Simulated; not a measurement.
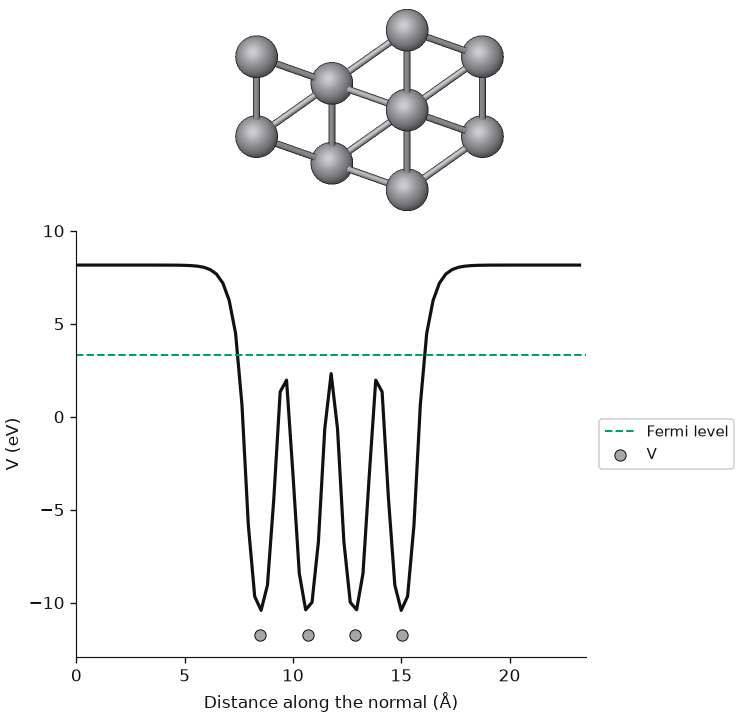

Plane-averaged electrostatic potential energy of an electron across the slab; circles at the bottom mark the heights of the atoms (positions after relaxation). The structure is drawn too. System: a (111) slab cut from V (Fm-3m), 4 atoms in the cell. Computed with an electronic-structure code: DFT PBEsol, scalar-relativistic, plane waves, PAW, no spin polarisation, 12×12×1 k mesh, Gaussian smearing of 0.1 eV.

The work function is 4.81 eV, the same on both faces. The two vacuum levels agree, so the slab has no net dipole along its normal. The outermost atoms are 6.5 Å apart, which leaves 17.0 Å of vacuum in a cell 23.5 Å high.

The run has no spin polarisation, so a magnetic state may lie lower.

Time and hardware: the PBEsol relaxation behind this (4 atoms in its input) took 15 s of wall time on one thread (processor not recorded). The program was a development build.
